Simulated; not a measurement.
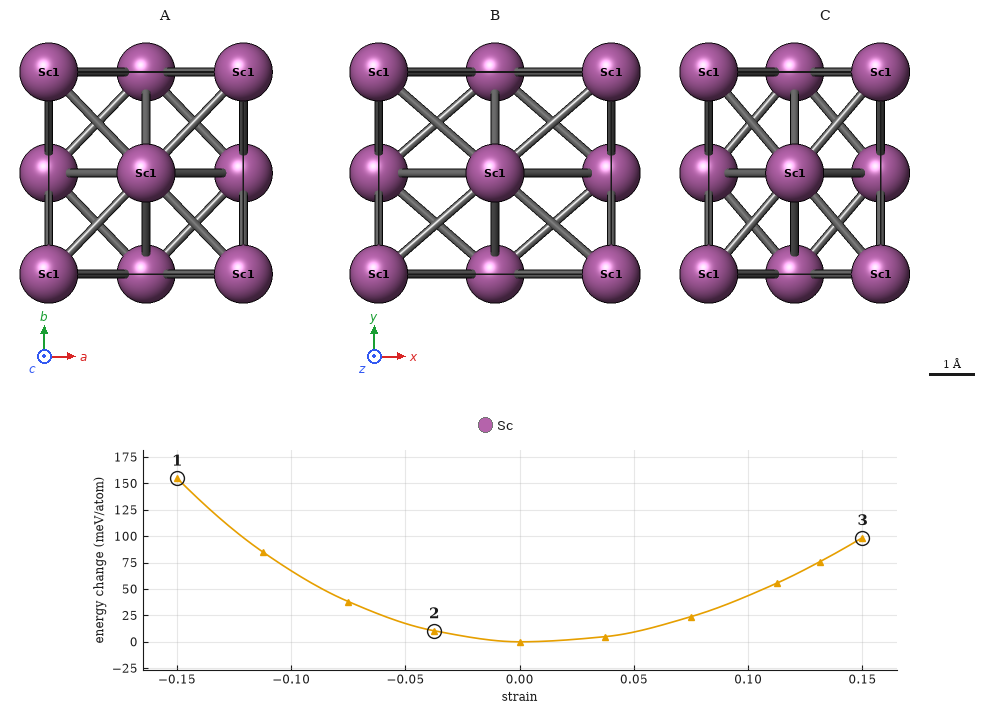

Energy scan for crystalline Sc (Fm-3m), in which the cell is strained along x alone, with the atoms kept at their fractional coordinates. x, y and z are the Cartesian axes of the input. The frames are shuffled; the numbered points of the plot belong to them. The picture is a ball-and-stick view of the conventional cell (4 times the calculation's cell), seen along the c axis. Lengths and directions refer to the drawn axes.

The calculation used an electronic-structure code, DFT PBEsol, scalar-relativistic, plane waves, PAW. Settings: plane-wave cutoff 420 eV; k-point mesh 18 × 18 × 18; occupations gaussian; smearing width 0.15 eV; no spin polarisation. Energies (free energies at the smearing named) are counted from the cell as listed in its source, which wasn't relaxed.

Match the frames to the points.

Answer. Point 1 is frame C (the strain −0.15, 155.1 meV/atom); 2 is frame A (the strain −0.0375, 10.5 meV/atom); 3 is frame B (the strain 0.15, 98.7 meV/atom). The lowest computed point lies at the strain 0.00 (0.0 meV/atom). The end points stand at 155.1 meV/atom (−0.15) and 98.7 meV/atom (0.15). The distortion takes the space group from Fm-3m to I4/mmm. At the strain −0.15 the cell of the drawing goes a 4.541 → 3.860 Å.

Run times: 10 of the runs behind this (PBEsol single point) took 3.6 to 8.3 s of wall time each (median 5.4 s), on one thread of Arm Neoverse V1. Launch command: `dft run input.yaml --threads 1 --pin off --max-ram 2560MiB --backend cpu --events-out ev --progress --plain --runs-dir out`. The hosts were shared, and the program was a development build.
